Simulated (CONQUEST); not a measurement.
# BN: 7 runs along one coordinate

System: BN (P6₃mc, 8 atoms in the cell).
Method: Kohn-Sham DFT of a periodic cell, PBEsol, PseudoDojo NC PBEsol, no spin polarisation (CONQUEST 1.3).

The 7 runs differ only in the geometry, by an even scaling of the cell at fixed fractional positions. The structure derives from a Materials Project entry.

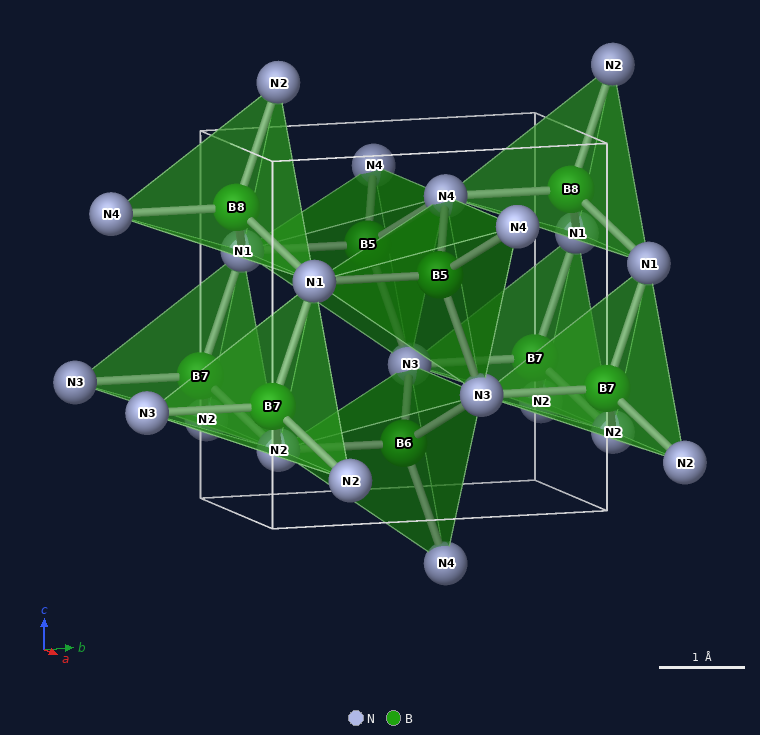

Figure 1. The structure of run 4 (polyhedral view of the cell of the calculation, seen slightly off an axis; polyhedra are completed across the faces of the cell; atoms are numbered from 1 in the order of the input). An atom can appear more than once, as a periodic image.

### Input of run 4
```
IO.Title BN
IO.Coordinates coords.dat
IO.FractionalAtomicCoords T
IO.Iprint 2
IO.Iprint_init 1
General.NumberOfSpecies 2
General.PseudopotentialType hamann
AtomMove.TypeOfRun static
AtomMove.FullStress T
Grid.PointsAlongX 32
Grid.PointsAlongY 48
Grid.PointsAlongZ 48
DM.SolutionMethod diagon
Diag.MPMesh T
Diag.GammaCentred T
Diag.MPMeshX 10
Diag.MPMeshY 6
Diag.MPMeshZ 6
Diag.kT 0.00183747
minE.SCTolerance 1e-6
SC.MaxIters 100
IO.AtomChargeOutput T
%block ChemicalSpeciesLabel
1 14.010 N
2 10.810 B
%endblock
```

Command:
```bash
OMP_NUM_THREADS=1 Conquest
```

Lattice vectors (Å) and fractional positions of run 4:
```
   2.553940    0.000000    0.000000
   0.000000    4.226855    0.000000
   0.000000    0.000000    4.423553
N   0.000000  0.125276  0.666667
N   0.500000  0.125276  0.166667
N   0.000000  0.625276  0.333333
N   0.500000  0.625276  0.833333
B   0.000000  0.499724  0.666667
B   0.500000  0.499724  0.166667
B   0.000000  0.999724  0.333333
B   0.500000  0.999724  0.833333
```

Run 6 has the same physical settings and fractional positions; its lattice vectors (Å) are:
```
   2.587548    0.000000    0.000000
   0.000000    4.282478    0.000000
   0.000000    0.000000    4.481764
```

### Results, with one run withheld

```tsv
run	volume per atom (Å³)	free energy per atom, from the lowest run given (meV)	pressure (GPa)	gap on the mesh (eV)
1	5.611	20.57	22.84	5.05
2	5.730	7.07	13.24	5.09
3	5.850	0.52	4.59	5.11
4	5.969	0.00	−3.24	5.14
5	6.088	5.11	−10.24	5.16
6	6.208	?	?	?
7	6.327	29.62	−22.55	5.20
```

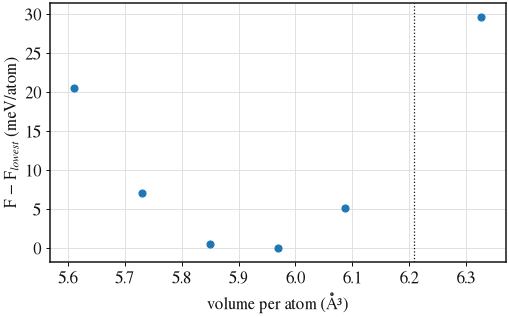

Figure 2. Free energy per atom of the runs given; the dotted line marks run 6.

Fit the runs given and predict run 6.

A cubic polynomial in V^(−2/3) (the Birch–Murnaghan form), fitted to the 6 runs given, misses them by at most 0.05 meV per atom. With x = V^(−2/3) − 0.30553 Å⁻², it reads F = −0.48408 − 41.816 x + 1.7119e+05 x² + 1.269e+05 x³ (meV per atom). At run 6 it gives 15.19 meV per atom, and the run itself gives 15.01. The slope of the fit gives a pressure −dF/dV of −16.57 GPa there, and the run prints −16.49 GPa. The two needn't agree exactly: the fit is approximate, and the printed stress carries an error of its own. The fit has its minimum at 5.918 Å³ per atom, where V d²F/dV² gives 385 GPa. Cell shape and fractional positions are held, so this is the stiffness under even scaling; the relaxed bulk modulus wasn't computed. The gap on the mesh goes, without turning, from 5.05 eV in run 1 to 5.20 eV in run 7; run 6 has 5.18 eV. These are gaps of this functional on this mesh, which can miss the band edges; they aren't the measured gap.

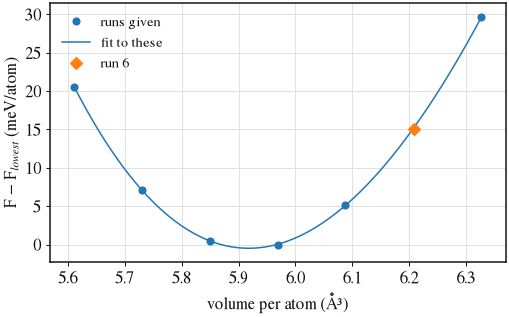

Figure 3. The fit and the withheld run.

### Some lines of the output (run 6)
```
[...]
      Using Fermi-Dirac smearing
          DFT Total Energy                 :       -53.330860505092836 Ha
          DFT Total Energy                 :       -53.433011966940121 Ha
          DFT Total Energy                 :       -53.441181516560718 Ha
          DFT Total Energy                 :       -53.441429466208859 Ha
          DFT Total Energy                 :       -53.441430853402821 Ha
          DFT Total Energy                 :       -53.441431089771285 Ha
          DFT Total Energy                 :       -53.441431108704968 Ha
      |* DFT total energy        =       -53.441431108704968 Ha
    force: Average pressure:    -16.48939782 GPa
```

Notes: With a small basis of atomic orbitals these values can differ much from converged plane-wave results.

Timing: 7 timed runs behind this (PBEsol equation of state) took 2.7 to 3 min of wall time each (median 2.8 min), on one thread of AMD EPYC 9R45 (Zen 5). The hosts were shared with other jobs, which can slow a run.
